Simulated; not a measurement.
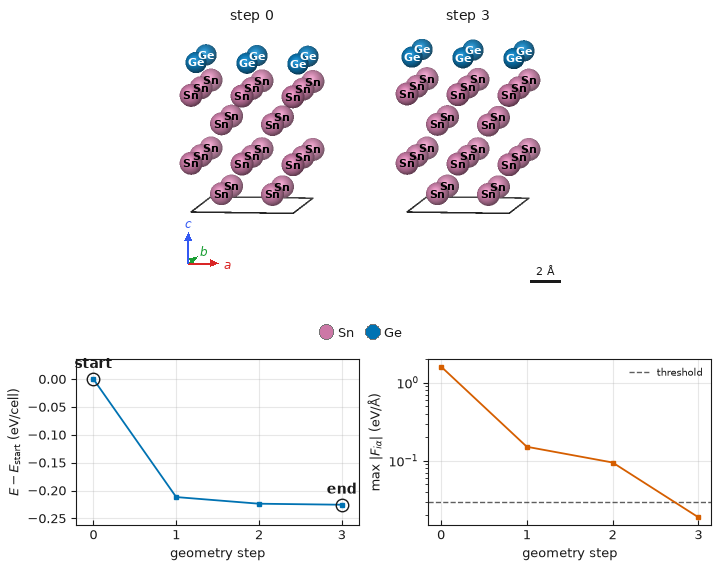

First and last geometry of a constrained relaxation of a slab of composition Sn4Ge (cut from the I4/mmm phase), with the history of the run. A spheres-only model of the 2 × 2 repeat of the cell, outlined in the plane, without the vacuum, seen slightly off an axis.

Case: Ge put at a bridge Sn-Sn site. The slab is the (1 1 0) face of Sn with Ge on it. 2 atoms are held fixed.

All numbers below come from DFT PBEsol, scalar-relativistic, plane waves, PAW.

Input file:
```yaml
crystal:
  lattice:
    - [3.4135078675, 0.0, 0.0]
    - [0.3483379167, 3.3956879505, 0.0]
    - [0.0, 0.0, 25.8617357746]
  atoms:
    - { symbol: Sn, position: [0.5, 0.5, 0.3286709011] }
    - { symbol: Sn, position: [0.0, 0.0, 0.4171121904] }
    - { symbol: Sn, position: [0.5, 0.5, 0.5111548535] }
    - { symbol: Sn, position: [0.0, 0.0, 0.5944038018] }
    - { symbol: Ge, position: [0.0, 0.5, 0.6701914449] }
basis:
  ecutwfc: 420
kpoints:
  mp_grid: { grid: [9, 9, 1] }
hamiltonian:
  xc: pbesol
scf:
  occupations: { method: gaussian, width: 0.1 }
output:
  forces: true
  eigenvalues: true
  write_density: true
  write_potential: true
  elf: true
  volumetric_format: npy
relax:
  adjacent_minimum: "off"
  f_tol: 0.03
  max_steps: 70
  constraints: [{ sites: [0, 1] }]
efield:
  axis: 3
  dipole_correction: true
  ramp_width: 0.04
```

Command:
```bash
dft run input.yaml --threads 1 --pin off --max-ram 2560MiB --backend cpu --events-out ev --progress --plain --runs-dir out
```

What do the curves and the structures tell?

It converged. The largest move is that of Ge5, 0.37 Å along the normal (+c). Largest moves by element: Ge 0.37 Å, Sn 0.10 Å. The cell stays as it was. Near-neighbour distances that change, for instance: Sn4–Ge5 2.599 → 2.809 Å, Sn3–Sn4 3.141 → 3.233 Å, Sn3–Sn4 (another image) 3.325 → 3.412 Å, Sn2–Sn3 3.339 → 3.313 Å. Among the angles between lasting bonds that change: Sn4–Ge5–Sn4 82.1° → 74.8°. After 3 geometry steps the energy has fallen by 0.226 eV per cell of the calculation. Largest force component left free by the constraints: 1.6 eV/Å at the start, 0.019 eV/Å at the end. The run took 4.1 min on 1 thread of Arm Neoverse V1, with other jobs on the host, peak memory 0.72 GiB.

```csv
step,"E − E(0), meV/atom","largest force component, eV/Å"
0,0.00,1.6092
1,-42.35,0.1512
2,-44.74,0.0951
3,-45.10,0.0189
```

Limits of the set-up: the periodic images lie only 3.4 Å apart, so the values are limited by the cell's size.
